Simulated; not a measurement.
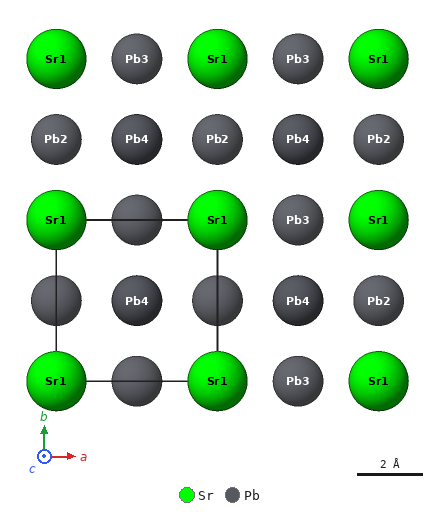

Starting structure of solid SrPb₃ (set up in Pm-3m). A spheres-only model of the cell of the calculation, repeated 2 × 2 × 1 with one cell outlined, seen along the c axis.

Computed with an electronic-structure code, DFT PBE, scalar-relativistic, plane waves, PAW.

Input
```yaml
crystal:
  lattice:
    - [5.00482225, 0.0, 0.0]
    - [0.0, 5.00482225, 0.0]
    - [0.0, 0.0, 5.00482225]
  atoms:
    - { symbol: Sr, position: [0.0, 0.0, 0.0] }
    - { symbol: Pb, position: [0.0, 0.5, 0.5] }
    - { symbol: Pb, position: [0.5, 0.0, 0.5] }
    - { symbol: Pb, position: [0.5, 0.5, 0.0] }
basis:
  ecutwfc: 420
kpoints:
  mp_grid: { grid: [10, 10, 10] }
hamiltonian:
  xc: pbe
scf:
  occupations: { method: gaussian, width: 0.1 }
output:
  forces: true
  stress: true
  eigenvalues: true
relax:
  adjacent_minimum: "off"
  f_tol: 0.01
  max_steps: 80
  cell: { stress_tol: 0.05 }
```

Run as
```bash
dft run input.yaml --threads 1 --pin off --max-ram 2048MiB --backend cpu --events-out ev --progress --plain --runs-dir out
```

Where does the relaxation end?

No atom moves by more than 0.005 Å relative to the cell. The volume changes by +2.8 %, with a = b = c 5.005 → 5.051 Å (+0.9 %). Some distances before and after: Sr1–Pb2 3.539 → 3.571 Å, Pb2–Pb3 3.539 → 3.571 Å. The space group stays Pm-3m (No. 221). The energy falls by 2.7 meV per atom in 1 accepted move (2 points after the start). All forces vanish by symmetry, so only the cell relaxes. The pressure goes from 1.02 to −0.01 GPa. At 1 point the geometry stayed and the basis and grid were re-selected for the new cell (energy shift of 0.1 meV per atom at most each time).

History of the run:

| step | E − E(0), meV/atom | pressure, GPa | volume, Å³/atom | note |
| --- | --- | --- | --- | --- |
| 0 | 0.00 | 1.02 | 31.340 |  |
| 1 | -2.61 | -0.01 | 32.213 |  |
| 2 | -2.70 | -0.01 | 32.213 | same geometry, new basis |

After the run, drawn alike:

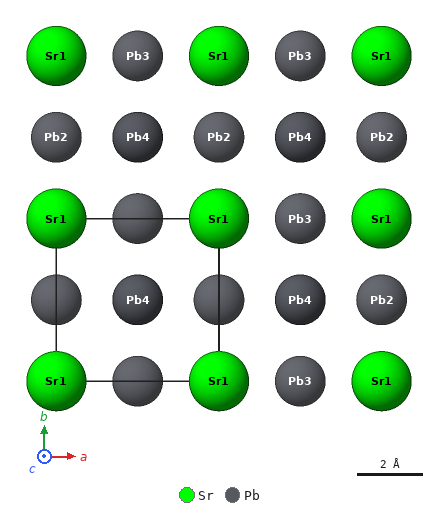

Cost: the PBE cell relaxation behind this (4 atoms in its input) took 15 s of wall time on one thread of AMD EPYC 9R45 (Zen 5). The host was shared with other jobs. The program was a development build.
